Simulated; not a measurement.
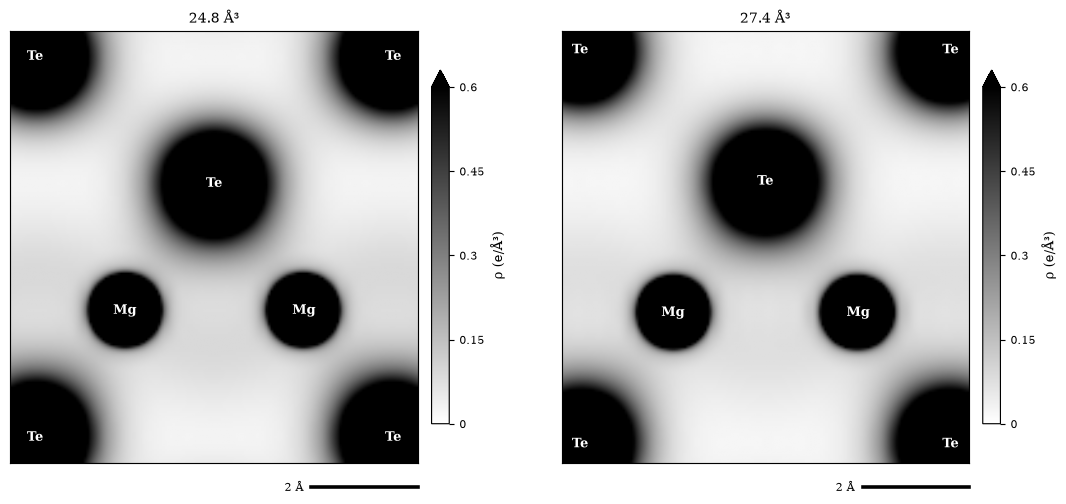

MgTe. The valence charge density (pseudo) of cells scaled evenly to different volumes (given per atom above each panel), on the (110) plane of each (indices in the axes of the cell below), at one length scale and on one colour scale.

A structure from a database of computed crystals, not necessarily the ambient phase.

The calculation used Kohn-Sham DFT of a periodic cell, PBEsol, built-in PAW.

Core electrons are frozen (PAW), and the valence fields are smoothed inside the atomic spheres.

The largest cell:

```
Te Mg
1.0
     4.26975    0.00000    0.00000
    -2.13488    3.69771    0.00000
     0.00000    0.00000    6.95241
Te Mg
2 2
Direct
  0.66667 0.33333 0.75000
  0.33333 0.66667 0.25000
  0.00000 0.00000 0.00000
  0.00000 0.00000 0.50000
```

| volume (Å³/atom) | Mg–Te contact in the plane (Å) | ρ at its midpoint (e/Å³) | pressure (GPa) | gap on the mesh (eV) | 
| --- | --- | --- | --- | --- |
| 24.80 | 2.916 | 0.246 | 2.1 | 1.05 | 
| 25.33 | 2.937 | ? | ? | ? | 
| 27.44 | 3.016 | 0.215 | −2.7 | 1.05 | 

> Estimate the missing row, and compare with the calculation.

Over the known rows ln ρ falls by 1.35 per Å of Mg–Te distance (the line through the two), which gives 0.239 e/Å³ at 2.937 Å; the calculation gives 0.240 e/Å³. For the pressure, a straight line in volume between the neighbouring rows gives 1.1 GPa; the calculation gives 0.9. For the gap on the mesh, a straight line in volume between the neighbouring rows gives 1.05 eV; the calculation gives 1.06.

Cost: 3 timed runs behind this (PBEsol single point; inputs of 4 atoms) took 3.1 to 3.4 s of wall time each, on one thread of Intel Xeon at 2.3 GHz. Launch command: `dft run input.yaml --threads 1 --pin off --max-ram 3584MiB --backend cpu --events-out ev --progress --plain --runs-dir out`. The hosts were shared with other jobs. The program was a development build.
